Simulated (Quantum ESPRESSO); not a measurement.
# Be: geometry relaxation (part 2 of 2)

The same run, continued: Be (2 atoms in the cell); Kohn-Sham DFT of a periodic cell, RPBE with D3(BJ), JTH 2.0 LDA, no spin polarisation (Quantum ESPRESSO 7.5); cutoff 489.81 eV, 11×11×11 k-mesh, cold smearing of 0.1 eV. The structure derives from a Materials Project entry.

Geometry of the input (Å; fractional positions):
```
0.0000  -2.5062  0.0000
-2.5062  0.0000  0.0000
0.0000  0.0000  -2.5062
Be 0.4976  0.4981  0.5116
Be 0.0024  0.0019  0.9884
```

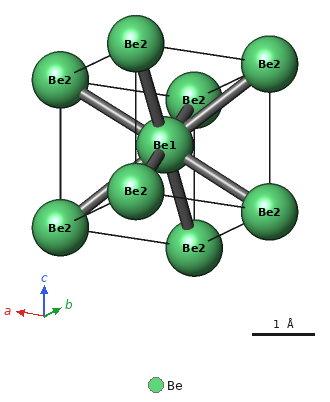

**Figure 1.** The geometry at step 2 of the log (ball-and-stick view of the cell of the calculation, seen at an oblique angle; atoms are numbered from 1 in the order of the input).

The program's output, continued:
```
     CASE: energy            _new < energy            _old

     new trust radius        =       0.0210136451 bohr
     new conv_thr            =       0.0000000001 Ry

ATOMIC_POSITIONS (crystal)
Be               0.4993176513        0.4994463958        0.5034423665
Be               0.0006823487        0.0005536042        0.9965576335

     NEW-OLD atomic charge density approx. for the potential

     Self-consistent Calculation

     iteration #  1     ecut=    36.00 Ry     beta= 0.50
     Davidson diagonalization with overlap
     ethr =  1.00E-06,  avg # of iterations =  5.6

     total energy              =     -59.37402904 Ry
     estimated scf accuracy    <       0.00008132 Ry

     iteration #  2     ecut=    36.00 Ry     beta= 0.50
     Davidson diagonalization with overlap
     ethr =  1.02E-06,  avg # of iterations =  1.0

     total energy              =     -59.37400991 Ry
     estimated scf accuracy    <       0.00000540 Ry

     iteration #  3     ecut=    36.00 Ry     beta= 0.50
     Davidson diagonalization with overlap
     ethr =  6.74E-08,  avg # of iterations =  2.0

     total energy              =     -59.37400908 Ry
     estimated scf accuracy    <       0.00000003 Ry

     iteration #  4     ecut=    36.00 Ry     beta= 0.50
     Davidson diagonalization with overlap
     ethr =  4.33E-10,  avg # of iterations =  2.0

     total energy              =     -59.37400905 Ry
     estimated scf accuracy    <          2.8E-09 Ry

     iteration #  5     ecut=    36.00 Ry     beta= 0.50
     Davidson diagonalization with overlap
     ethr =  3.51E-11,  avg # of iterations =  2.0

     total energy              =     -59.37400905 Ry
     estimated scf accuracy    <          1.4E-10 Ry

     iteration #  6     ecut=    36.00 Ry     beta= 0.50
     Davidson diagonalization with overlap
     ethr =  1.69E-12,  avg # of iterations =  2.0

     End of self-consistent calculation

     Number of k-points >= 100: set verbosity='high' to print the bands.

     the Fermi energy is    10.2604 ev

!    total energy              =     -59.37400905 Ry
     total all-electron energy =       -59.374009 Ry
     estimated scf accuracy    <          5.9E-12 Ry
     smearing contrib. (-TS)   =       0.00001516 Ry
     internal energy E=F+TS    =     -59.37402421 Ry

     The total energy is F=E-TS. E is the sum of the following terms:
     one-electron contribution =     -35.12508616 Ry
     hartree contribution      =       4.42885979 Ry
     xc contribution           =      -7.99922955 Ry
     ewald contribution        =     -24.58812562 Ry
     DFT-D3 Dispersion         =      -0.19049823 Ry
     one-center paw contrib.   =       4.10005557 Ry

     convergence has been achieved in   6 iterations

     Forces acting on atoms (cartesian axes, Ry/au):

     atom    1 type  1   force =    -0.00091834   -0.00113186    0.00569247
     atom    2 type  1   force =     0.00091834    0.00113186   -0.00569247

     Total force =     0.008310     Total SCF correction =     0.000006
     Energy error            =      4.0E-04 Ry
     Gradient error          =      5.7E-03 Ry/Bohr

     number of scf cycles    =   3
     number of bfgs steps    =   2

     energy             old  =     -59.3736113534 Ry
     energy             new  =     -59.3740090472 Ry

     CASE: energy            _new < energy            _old

     new trust radius        =       0.0173634869 bohr
     new conv_thr            =            5.7E-11 Ry

ATOMIC_POSITIONS (crystal)
Be               0.5000321079        0.5000262048        0.4998935175
Be              -0.0000321079       -0.0000262048        1.0001064825

     NEW-OLD atomic charge density approx. for the potential

     Self-consistent Calculation

     iteration #  1     ecut=    36.00 Ry     beta= 0.50
     Davidson diagonalization with overlap
     ethr =  1.00E-06,  avg # of iterations =  5.3

     total energy              =     -59.37412123 Ry
     estimated scf accuracy    <       0.00005579 Ry

     iteration #  2     ecut=    36.00 Ry     beta= 0.50
     Davidson diagonalization with overlap
     ethr =  6.97E-07,  avg # of iterations =  1.1

     total energy              =     -59.37410858 Ry
     estimated scf accuracy    <       0.00000370 Ry

     iteration #  3     ecut=    36.00 Ry     beta= 0.50
     Davidson diagonalization with overlap
     ethr =  4.62E-08,  avg # of iterations =  2.0

     total energy              =     -59.37410799 Ry
     estimated scf accuracy    <       0.00000002 Ry

     iteration #  4     ecut=    36.00 Ry     beta= 0.50
     Davidson diagonalization with overlap
     ethr =  2.85E-10,  avg # of iterations =  2.0

     total energy              =     -59.37410799 Ry
     estimated scf accuracy    <          1.6E-09 Ry

     iteration #  5     ecut=    36.00 Ry     beta= 0.50
     Davidson diagonalization with overlap
     ethr =  2.02E-11,  avg # of iterations =  2.0

     total energy              =     -59.37410799 Ry
     estimated scf accuracy    <          9.2E-11 Ry

     iteration #  6     ecut=    36.00 Ry     beta= 0.50
     Davidson diagonalization with overlap
     ethr =  1.15E-12,  avg # of iterations =  2.0

     End of self-consistent calculation

     Number of k-points >= 100: set verbosity='high' to print the bands.

     the Fermi energy is    10.2606 ev

!    total energy              =     -59.37410799 Ry
     total all-electron energy =       -59.374108 Ry
     estimated scf accuracy    <          3.5E-12 Ry
     smearing contrib. (-TS)   =       0.00001557 Ry
     internal energy E=F+TS    =     -59.37412356 Ry

     The total energy is F=E-TS. E is the sum of the following terms:
     one-electron contribution =     -35.12387095 Ry
     hartree contribution      =       4.42826163 Ry
     xc contribution           =      -7.99919194 Ry
     ewald contribution        =     -24.58883926 Ry
     DFT-D3 Dispersion         =      -0.19050244 Ry
     one-center paw contrib.   =       4.10001940 Ry

     convergence has been achieved in   6 iterations

     Forces acting on atoms (cartesian axes, Ry/au):

     atom    1 type  1   force =     0.00004317    0.00005290   -0.00017469
     atom    2 type  1   force =    -0.00004317   -0.00005290    0.00017469

     Total force =     0.000265     Total SCF correction =     0.000004
     Energy error            =      9.9E-05 Ry
     Gradient error          =      1.7E-04 Ry/Bohr

     number of scf cycles    =   4
     number of bfgs steps    =   3

     energy             old  =     -59.3740090472 Ry
     energy             new  =     -59.3741079865 Ry

     CASE: energy            _new < energy            _old

     new trust radius        =       0.0005338466 bohr
     new conv_thr            =            4.0E-12 Ry

ATOMIC_POSITIONS (crystal)
Be               0.5000066774        0.5000055154        0.5000013630
Be              -0.0000066774       -0.0000055154        0.9999986370

     NEW-OLD atomic charge density approx. for the potential

     Self-consistent Calculation

     iteration #  1     ecut=    36.00 Ry     beta= 0.50
     Davidson diagonalization with overlap
     ethr =  1.00E-06,  avg # of iterations =  2.0

     Threshold (ethr) on eigenvalues was too large:
     Diagonalizing with lowered threshold

     Davidson diagonalization with overlap
     ethr =  4.38E-10,  avg # of iterations =  2.1

     total energy              =     -59.37410810 Ry
     estimated scf accuracy    <       0.00000005 Ry

     iteration #  2     ecut=    36.00 Ry     beta= 0.50
     Davidson diagonalization with overlap
     ethr =  6.58E-10,  avg # of iterations =  1.0

     total energy              =     -59.37410809 Ry
     estimated scf accuracy    <          3.5E-09 Ry

     iteration #  3     ecut=    36.00 Ry     beta= 0.50
     Davidson diagonalization with overlap
     ethr =  4.31E-11,  avg # of iterations =  1.4

     total energy              =     -59.37410809 Ry
     estimated scf accuracy    <          1.7E-11 Ry

     iteration #  4     ecut=    36.00 Ry     beta= 0.50
     Davidson diagonalization with overlap
     ethr =  2.15E-13,  avg # of iterations =  2.0

     End of self-consistent calculation

     Number of k-points >= 100: set verbosity='high' to print the bands.

     the Fermi energy is    10.2606 ev

!    total energy              =     -59.37410809 Ry
     total all-electron energy =       -59.374108 Ry
     estimated scf accuracy    <          8.5E-13 Ry
     smearing contrib. (-TS)   =       0.00001557 Ry
     internal energy E=F+TS    =     -59.37412366 Ry

     The total energy is F=E-TS. E is the sum of the following terms:
     one-electron contribution =     -35.12386924 Ry
     hartree contribution      =       4.42826083 Ry
     xc contribution           =      -7.99919184 Ry
     ewald contribution        =     -24.58883999 Ry
     DFT-D3 Dispersion         =      -0.19050245 Ry
     one-center paw contrib.   =       4.10001903 Ry

     convergence has been achieved in   4 iterations

     Forces acting on atoms (cartesian axes, Ry/au):

     atom    1 type  1   force =     0.00000931    0.00001127    0.00000149
     atom    2 type  1   force =    -0.00000931   -0.00001127   -0.00000149

     Total force =     0.000021     Total SCF correction =     0.000001
     Energy error            =      1.0E-07 Ry
     Gradient error          =      1.1E-05 Ry/Bohr

     bfgs converged in   5 scf cycles and   4 bfgs steps
     (criteria: energy <  1.0E-05 Ry, force <  4.0E-04 Ry/Bohr)

     End of BFGS Geometry Optimization

     Final energy             =     -59.3741080885 Ry

     File ./tmp/pwscf.bfgs deleted, as requested
Begin final coordinates

ATOMIC_POSITIONS (crystal)
Be               0.5000066774        0.5000055154        0.5000013630
Be              -0.0000066774       -0.0000055154        0.9999986370
End final coordinates

=------------------------------------------------------------------------------=
   JOB DONE.
=------------------------------------------------------------------------------=
```

Trajectory as extended XYZ (Å, eV, eV/Å), 5 frames, from step=0 to step=4:
```
2
Lattice="0.0000 -2.5062 0.0000 -2.5062 0.0000 0.0000 0.0000 0.0000 -2.5062" Properties=species:S:1:pos:R:3:forces:R:3 step=0 energy=-807.81077
Be   -1.2483   -1.2471   -1.2822   -0.0819  -0.1009   0.4737
Be   -0.0049   -0.0060   -2.4771    0.0819   0.1009  -0.4737
2
Lattice="0.0000 -2.5062 0.0000 -2.5062 0.0000 0.0000 0.0000 0.0000 -2.5062" Properties=species:S:1:pos:R:3:forces:R:3 step=1 energy=-807.81914
Be   -1.2499   -1.2492   -1.2725   -0.0538  -0.0663   0.3228
Be   -0.0032   -0.0039   -2.4869    0.0538   0.0663  -0.3228
2
Lattice="0.0000 -2.5062 0.0000 -2.5062 0.0000 0.0000 0.0000 0.0000 -2.5062" Properties=species:S:1:pos:R:3:forces:R:3 step=2 energy=-807.82455
Be   -1.2517   -1.2514   -1.2617   -0.0236  -0.0291   0.1464
Be   -0.0014   -0.0017   -2.4976    0.0236   0.0291  -0.1464
2
Lattice="0.0000 -2.5062 0.0000 -2.5062 0.0000 0.0000 0.0000 0.0000 -2.5062" Properties=species:S:1:pos:R:3:forces:R:3 step=3 energy=-807.82589
Be   -1.2532   -1.2532   -1.2529    0.0011   0.0014  -0.0045
Be    0.0001    0.0001   -2.5065   -0.0011  -0.0014   0.0045
2
Lattice="0.0000 -2.5062 0.0000 -2.5062 0.0000 0.0000 0.0000 0.0000 -2.5062" Properties=species:S:1:pos:R:3:forces:R:3 step=4 energy=-807.82589
Be   -1.2531   -1.2531   -1.2531    0.0002   0.0003   0.0000
Be    0.0000    0.0000   -2.5062   -0.0002  -0.0003   0.0000
```

Summary:

| quantity | value |
| --- | --- |
| outcome | converged |
| space group (tolerance 0.01 Å) | C2/m (12) → Im-3m (229) |
| electrons treated | 8 |
| free energy | −807.8259 eV |
| Fermi energy | 10.261 eV |
| gap on the k-point mesh | none (metallic) |
| final volume | 15.74 Å³ |
| largest force (length of the vector) at the end | under 0.001 eV/Å |
| final cell | a = 2.506 Å, b = 2.506 Å, c = 2.506 Å, α = 90.00°, β = 90.00°, γ = 90.00° |
| hardware | 1 thread of Intel Xeon (Sapphire Rapids), 16 GiB of memory available, shared host |
| wall time | 72 s |
| peak memory | 0.08 GiB |

Notes:

Further notes kept with the run: potentials made for another functional. Points of doubt noted for this run: potentials made for another functional.
